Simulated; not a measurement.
Cell and atoms:

```cif
data_structure
_symmetry_space_group_name_H-M 'P 1'
_symmetry_Int_Tables_number 1
_cell_length_a 2.4589
_cell_length_b 4.2588
_cell_length_c 7.3826
_cell_angle_alpha 90.000
_cell_angle_beta 90.000
_cell_angle_gamma 90.000
_cell_volume 77.31
loop_
_atom_site_label
_atom_site_type_symbol
_atom_site_fract_x
_atom_site_fract_y
_atom_site_fract_z
_atom_site_occupancy
C1 C 0.50000 0.66670 0.00000 1
C2 C 0.50000 0.33330 0.00000 1
C3 C 0.50000 0.16670 0.50000 1
C4 C 0.50000 0.83330 0.50000 1
C5 C 0.00000 0.66670 0.50000 1
C6 C 0.00000 0.33330 0.50000 1
C7 C 0.00000 0.16670 0.00000 1
C8 C 0.00000 0.83330 0.00000 1
```

Characterise the structure given above.

Answer. The element is carbon. Space group Fmmm (No. 69), lattice face-centred orthorhombic. The cell holds eight atoms. Each C has three C in a trigonal planar arrangement at 1.42 Å. The contacts within bonding distance build C layers parallel to (001).

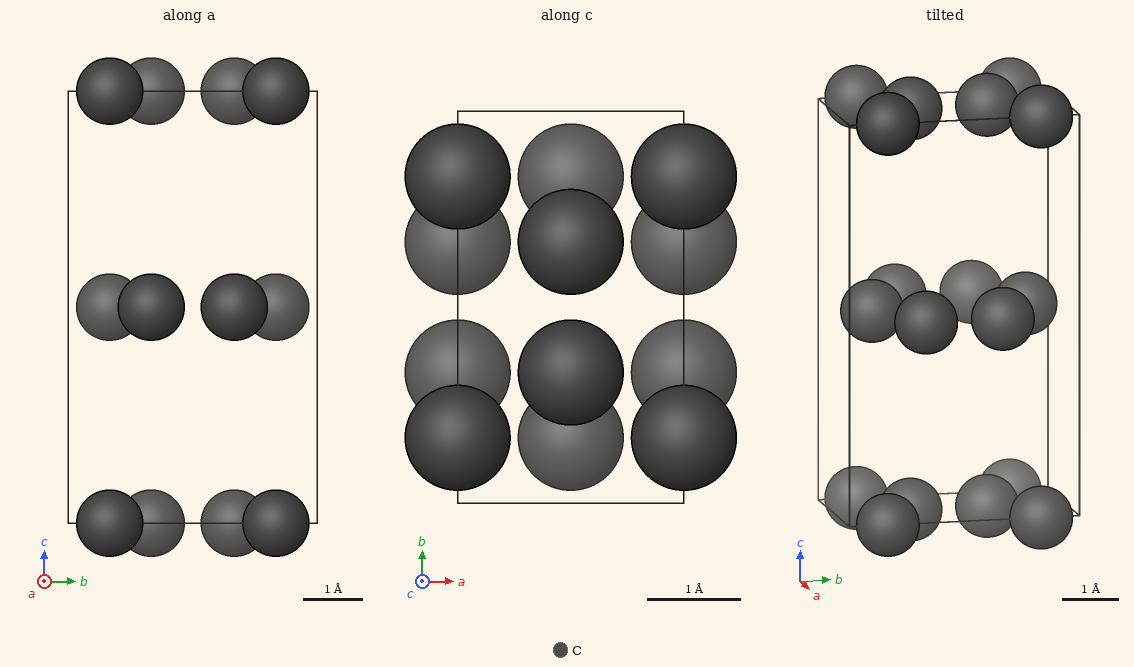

The figure gives a spheres-only picture of the atoms, viewed along the a axis, along the c axis and slightly off an axis. Lines trace the edges of the conventional unit cell.

The cell started as a structure based on an entry of the Crystallography Open Database. The structure drawn was relaxed with DFT PBEsol, scalar-relativistic, plane waves, PAW.

Time and hardware: a run of the PBEsol cell relaxation behind this (2 atoms in its input) took 50 s of wall time on one thread of Intel Xeon Platinum 8488C (Sapphire Rapids), with a peak memory of 0.44 GiB. The command was `dft run input.yaml --threads 1 --pin off --max-ram 2560MiB --backend cpu --events-out ev --progress --plain --runs-dir out`. The host was shared, and the program was a development build.
